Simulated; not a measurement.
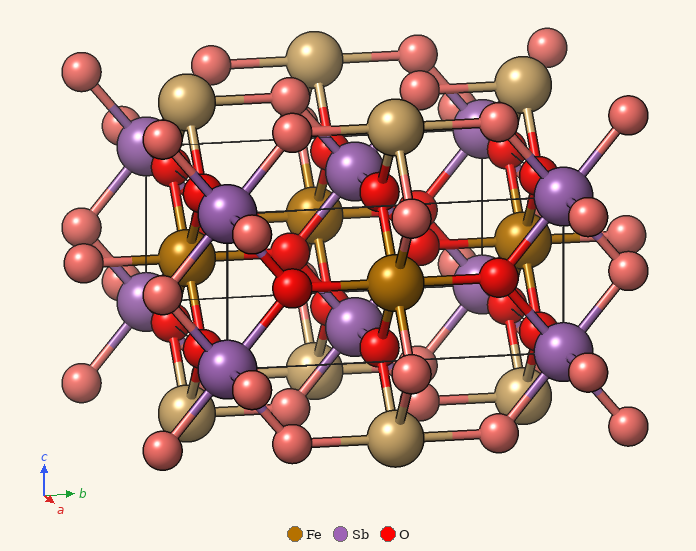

Drawn in the ball-and-stick manner and seen slightly off an axis. The lines enclose the conventional unit cell; boundary atoms appear with their images. Atoms just outside the outline that bond to atoms inside are added, in fainter colours.

The lattice constants are a = 6.473 Å, b = 6.698 Å, c = 3.075 Å, α = 90.00°, β = 90.00°, γ = 90.00°.

The composition is FeSbO4.

Q: Which Bravais lattice does it have?

A: Base-centred orthorhombic.

Q: Which space group does it belong to?

A: Cmmm (No. 65), with Fe on 2c, Sb on 2a, O on 4g and O on 4j.

Q: What lies around Sb?

A: Six O in a distorted octahedral arrangement at about 2.0 Å.

Q: Give the coordination environment of Fe.

A: Each Fe has six O in a distorted octahedral arrangement at about 2.0 to 2.1 Å.

Q: Describe the bonded network.

A: The bonds build a three-dimensional framework.

The cell started as a structure listed in the Materials Project. Earlier steps of the study may have refined or changed the cell and positions. It went into a calculation with the program.

The r2SCAN single point behind this (6 atoms in its input) needed 2.7 min (wall time) on one thread of Arm Neoverse V1, with a peak memory of 0.93 GiB. The command was `dft run input.yaml --threads 1 --pin off --max-ram 2560MiB --backend cpu --events-out ev --progress --plain --runs-dir out`. The host was shared with other jobs. The program was a development build.
